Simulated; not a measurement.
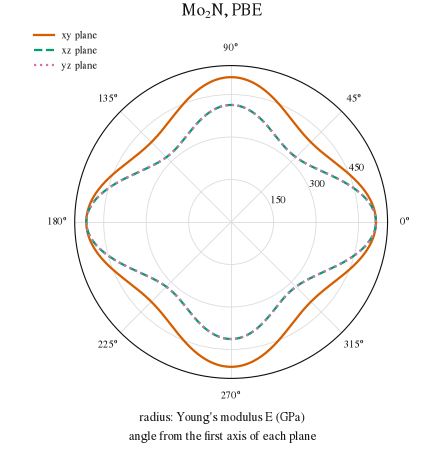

The picture above shows the Young's modulus as a function of direction in the xy, xz and yz planes for Mo₂N, space group I4_1/amd (No. 141).

Structure:
```
CELL_PARAMETERS angstrom
-2.12726 2.12726 4.01755
2.12726 -2.12726 4.01755
2.12726 2.12726 -4.01755
ATOMIC_POSITIONS crystal
Mo 0.26086 0.26086 0.00000
Mo 0.01086 0.51086 0.50000
Mo 0.48914 0.98914 0.50000
Mo 0.73914 0.73914 0.00000
N 0.00000 0.00000 0.00000
N 0.75000 0.25000 0.50000
```

How it was computed, with an electronic-structure code: elastic stress-strain coefficients at zero temperature from small strains of the given cell, Voigt order xx yy zz yz xz xy, Cartesian axes of the cell vectors; plane waves with PAW datasets, Γ-centred k mesh. Level: PBE, no spin polarisation.

```
         setting        value
     wave cutoff       420 eV
          k mesh     12×12×12
     occupations  Fermi–Dirac
  smearing width      0.15 eV
            ions      clamped
strain amplitude        0.005
```

**Between which limits does E lie over all directions?**

Over all directions E runs from 309 to 511 GPa, a ratio of 1.65.

**What is E along the Cartesian axes and along their diagonal?**

E is 511 GPa along x, 511 GPa along y and 413 GPa along z, and 316 GPa along the body diagonal x + y + z.

Limits of the calculation: metal sensitive to the k mesh.

Timing: the PBE elastic-constant run behind this (6 atoms in its input) took 4.2 min of wall time on 2 threads of Arm Neoverse V1, with a peak memory of 1.3 GiB. Command: `dft run input.yaml --threads 2 --pin off --max-ram 7168MiB --backend cpu --events-out ev --progress --plain --runs-dir out`. The host was shared, and the program was a development build.
